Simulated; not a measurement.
**Cu: 7 runs along one coordinate**

System: Cu (2 atoms in the cell).
Method: DFT PBEsol, scalar-relativistic, plane waves, PAW, no spin polarisation.

The 7 runs differ only in the geometry, by a shift of atoms along one path in a fixed cell. The shift s is measured from run 4: Cu1 moves along the Cartesian direction (0.00, −1.00, 0.00), and Cu2 with it in fixed proportion. The structure derives from a Materials Project entry.

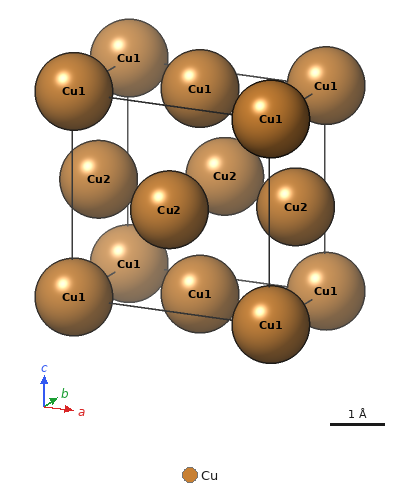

Figure 1. The structure of run 4 (spheres-only view of the cell 2 times as large as that of the calculation, set on its symmetry axes, seen slightly off an axis; atoms are numbered from 1 in the order of the input). An atom can appear more than once, as a periodic image.

## Input of run 4
```yaml
crystal:
  lattice:
    - [1.44279332, -1.44279332, -1.37608145]
    - [1.44279332, 1.44279332, -1.37608145]
    - [2.88558664, 0.0, 2.7521629]
  atoms:
    - { symbol: Cu, position: [0.0259912487, -0.0259912487, 0.0] }
    - { symbol: Cu, position: [0.4740087513, 0.5259912487, 0.5] }
basis:
  ecutwfc: 420
kpoints:
  mp_grid: { grid: [20, 20, 12] }
hamiltonian:
  xc: pbesol
scf:
  occupations: { method: gaussian, width: 0.15 }
output:
  forces: true
  stress: true
  eigenvalues: true
```

Command:
```bash
dft run input.yaml --threads 2 --pin off --max-ram 5120MiB --backend cpu --events-out ev --progress --plain --runs-dir out
```

Lattice vectors (Å) and fractional positions of run 4:
```
   1.442793   -1.442793   -1.376081
   1.442793    1.442793   -1.376081
   2.885587    0.000000    2.752163
Cu  0.025991 -0.025991  0.000000
Cu  0.474009  0.525991  0.500000
```

Run 3 differs from it as follows:
```diff
-    - { symbol: Cu, position: [0.0259912487, -0.0259912487, 0.0] }
-    - { symbol: Cu, position: [0.4740087513, 0.5259912487, 0.5] }
+    - { symbol: Cu, position: [0.0129956243, -0.0129956243, 0.0] }
+    - { symbol: Cu, position: [0.4870043757, 0.5129956243, 0.5] }
```

## Results, with one run withheld

| run | shift s of Cu1 (Å) | free energy per atom, from the lowest run given (meV) | pressure (GPa) | force along the path (eV/Å) |
| --- | --- | --- | --- | --- |
| 1 | −0.3750 | 295.92 | 11.07 | 3.990 |
| 2 | −0.2250 | 60.92 | 1.91 | 2.156 |
| 3 | −0.0375 | ? | ? | ? |
| 4 | 0.0000 | 0.00 | −0.58 | −1.088 |
| 5 | 0.0375 | 25.45 | 0.47 | −1.626 |
| 6 | 0.1125 | 106.22 | 3.72 | −2.673 |
| 7 | 0.1500 | 160.98 | 5.89 | −3.163 |

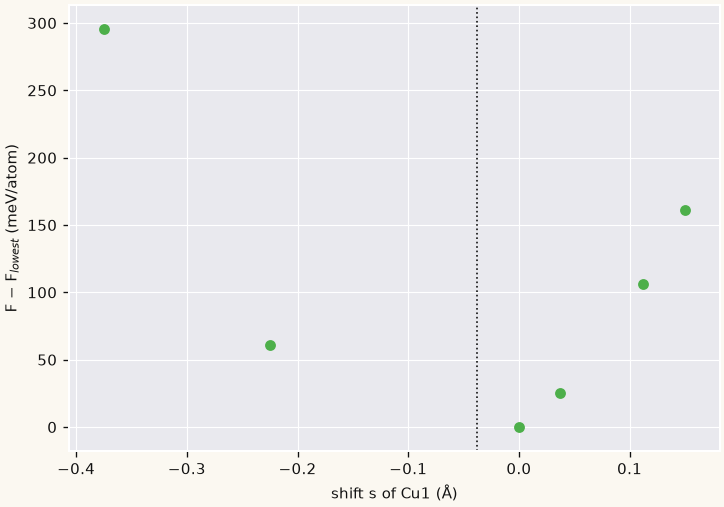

Figure 2. Free energy per atom of the runs given; the dotted line marks run 3.

What should run 3 give?

A cubic polynomial in the coordinate, fitted to the 6 runs given, misses them by at most 0.52 meV per atom. With x = s + 0.0500, it reads F = −17.099 + 171.35 x + 3560.9 x² + 215.04 x³ (meV per atom). At run 3 it gives −14.40 meV per atom, and the run itself gives −15.33. The slope of the fit gives a force −dF/ds of −0.521 eV/Å along the path (summed over the atoms that move), and the printed forces give −0.546 eV/Å. The fit has its minimum at s = −0.0741 Å. The fit misses that run by 0.93 meV per atom.

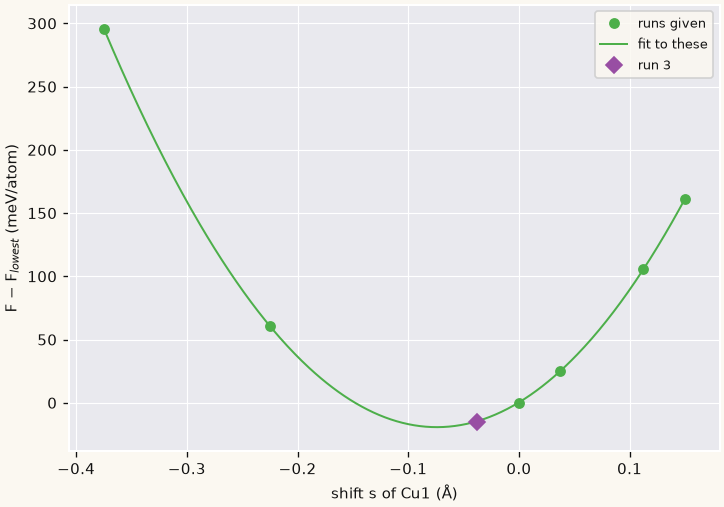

Figure 3. The fit and the withheld run.

## Output, shortened to warnings, some set-up lines, iterations and results (run 3)
```
Basis set: ecut = 420 eV, 449 PW (Γ), exchange–correlation on 36×36×54 points (8 copies of the dense FFT grid, shifted against one another)
Symmetry: 4 space group operations
k-points: 1272 of 4800
Initial density: superposition of atomic densities (neutral atoms: chi_scale 0, normalization atom), corrected by the library's trained network
[...]
SCF iter   1: F=—  HF=-13177.473231 eV  |F-HF|=—  |Δ(HF+E_count)|=         —  Δρ=2.18e-2  dr2=5.63e-2  ethr=1.77e-3  ⟨swp⟩=5.0  Hψ=106929  notcnv=0
SCF iter   2: F=—  HF=-13177.461286 eV  |F-HF|=—  |Δ(HF+E_count)|=   1.19e-2  Δρ=5.31e-3  dr2=3.75e-3  ethr=1.48e-4  ⟨swp⟩=2.4  Hψ=52592  notcnv=0  defer=14
SCF iter   3: F=—  HF=-13177.460534 eV  |F-HF|=—  |Δ(HF+E_count)|=   7.52e-4  Δρ=1.41e-3  dr2=2.63e-4  ethr=9.87e-6  ⟨swp⟩=1.1  Hψ=29224  notcnv=0  defer=14
SCF iter   4: F=—  HF=-13177.460435 eV  |F-HF|=—  |Δ(HF+E_count)|=   9.89e-5  Δρ=5.90e-5  dr2=1.81e-7  ethr=6.92e-7  ⟨swp⟩=2.4  Hψ=41190  notcnv=0  defer=14
SCF iter   5: F=—  HF=-13177.460438 eV  |F-HF|=—  |Δ(HF+E_count)|=   2.93e-6  Δρ=8.71e-6  dr2=7.64e-9  ethr=4.76e-10  ⟨swp⟩=2.0  Hψ=53264  notcnv=0  defer=14
SCF iter   6: F=-13177.460438 eV  HF=-13177.460438 eV  |F-HF|=2.00e-11  |Δ(HF+E_count)|=   7.70e-9  Δρ=2.90e-7  dr2=1.57e-11  ethr=2.01e-11  ⟨swp⟩=2.8  Hψ=101362  notcnv=0
SCF 1 converged in 6 iterations: F = -13177.460438 eV  dr2 = 1.57e-11
SCF converged after 6 iterations
Free energy (F): -13177.460438 eV
Harris-Foulkes:  -13177.460438 eV  (|F-HF|=2.00e-11)
Internal energy: -13177.452556 eV  (E = F + TS)
E sigma→0 (E₀):  -13177.456497 eV
Entropy (-TS):   -0.007882 eV (-3.941 meV/atom)
Fermi energy:    17.239731 eV
--- Per-component energies (eV) ---
  E_band       = -700.628808
  E_kinetic    = 600.966048
  E_local      = -7988.980157  (includes V_loc(G=0)·N_el)
  E_nonlocal   = 782.721168
  E_hartree    = 3516.971398
  E_xc         = -178.531475
  E_vxc        = -231.417572  (∫ρ·V_xc dr)
  E_paw        = -3252.143649  (= ΣΔE_a)
  E_vpaw       = -897.861696  (= ΣTr[D̂ρ^β])
  E_aug_tail   = 0.000510  (compensation charges beyond the density's cutoff)
  E_ewald      = -6658.868804
  E_core_change = 0.412404  (= ΣΔE_core)
  E_smearing   = -0.007882  (= −TS)
  E_closure    = -0.000000  (closes the sum)
  Σ components = -13177.460438   (vs F -13177.460438, Δ=0.00e0)
--- Forces (eV/Å), atoms counted from 1 ---
  atom   1  Cu     0.00000000     0.27297885     0.00000000
  atom   2  Cu     0.00000000    -0.27297885     0.00000000
  max |Σ_I F_I| component: 0.00e0 eV/Å
--- Stress (GPa, compression-positive) ---
       -1.093350       0.000000       0.425352
        0.000000      -1.253551       0.000000
        0.425352       0.000000      -1.298400
  P = ⅓ Tr σ = -1.2151 GPa (-12.151 kbar)
```

Time and hardware: 7 timed runs behind this (PBEsol single point; inputs of 2 atoms) took 16 to 18 s of wall time each (median 17 s), on 2 threads of Intel Xeon Platinum 8488C (Sapphire Rapids). The hosts were shared with other jobs. The program was a development build.
